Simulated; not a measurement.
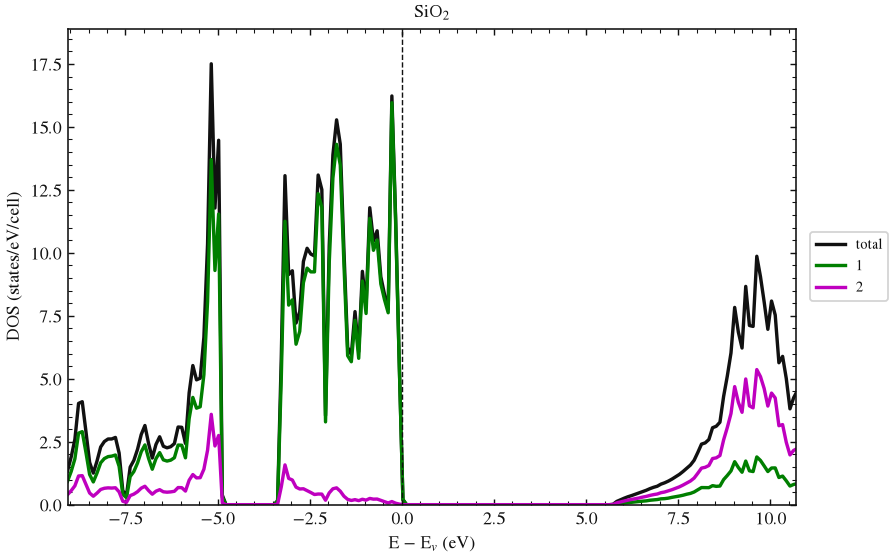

Density of states. Energies are counted from the top of the valence band. The partial curves are projected on Löwdin-orthogonalised atomic shells.

System: SiO₂, space group Fddd, 12 atoms in the primitive cell; a = 8.74 Å, b = 7.73 Å, c = 5.27 Å, α = 82.15°, β = 61.16°, γ = 36.69°.

Computed with an electronic-structure code: PBEsol, built-in PAW, no spin polarisation, no spin-orbit coupling, 7×7×7 k mesh in the self-consistent step, 420 eV cutoff, Fermi-Dirac smearing of 0.05 eV.

Assign each number in the legend. The candidates: O, Si.

1 is O; 2 is Si.

Metal or insulator, going by the density of states?

There is a gap; over the k points computed it is 5.69 eV.

The density of states comes from the program's own step for it, whose mesh and broadening can differ from those of the self-consistent step. Odd divisions of the mesh miss points on the zone boundary, where band edges often lie, so the gap on the mesh can be too wide. The PAW data sets were made with another functional. LDA, GGA and most meta-GGA functionals understate gaps. The usual form of SiO2 is α-quartz.

Time and hardware: the run behind this (12 atoms in its input) took 43 s (wall time) on 4 threads of Arm Neoverse V1, with a peak memory of 1.2 GiB. The command was `dft run input.yaml --threads 4 --pin off --max-ram 11264MiB --backend cpu --events-out ev --progress --plain --runs-dir out`. The host was shared, and the program was a development build.
